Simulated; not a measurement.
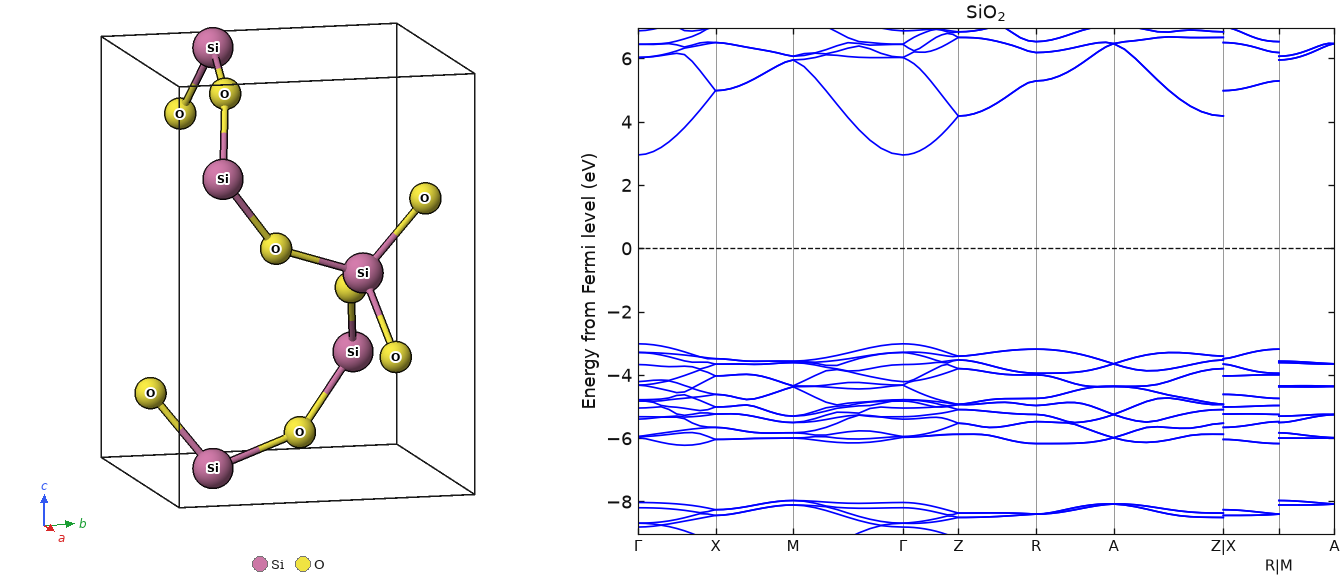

Band structure, beside the structure. Energies are counted from the Fermi level.

System: SiO$_{2}$, space group P4_12_12 (No. 92), 12 atoms in the cell; a = 4.982 Å, c = 6.963 Å (tetragonal axes).

Level of theory: RPBE, built-in PAW, no spin polarisation, no spin-orbit coupling, 6×6×4 k mesh, 420 eV cutoff, Fermi-Dirac smearing of 0.05 eV.

Read off the fundamental gap and say whether it is direct.

Answer. The bands leave a gap. The gap along this path is 5.96 eV and direct: both edges lie at Γ.

What are the direct gaps at R, X and M?

Answer. The direct gaps are 8.47 eV at R, 8.47 eV at X and 9.52 eV at M.

How many bands meet at the valence-band top?

Answer. The top valence level at Γ is a single band, not degenerate (spin aside).

How much do the top valence band and the lowest conduction band disperse along the path?

Answer. The top valence band spans 0.6 eV and the lowest conduction band 3.5 eV.

The cell was measured hot, at 340 K. The PAW data sets were made with another functional. LDA, GGA and most meta-GGA functionals understate gaps. The cell is at 9 GPa in this functional. The usual form of SiO2 is α-quartz.

The RPBE band structure behind this (12 atoms in its input) took 22 s of wall time on 4 threads of Arm Neoverse V2, with a peak memory of 0.82 GiB. The command was `dft run input.yaml --threads 4 --pin off --max-ram 11264MiB --backend cpu --events-out ev --progress --plain --runs-dir out`. The host was shared with other jobs. The program was a development build.
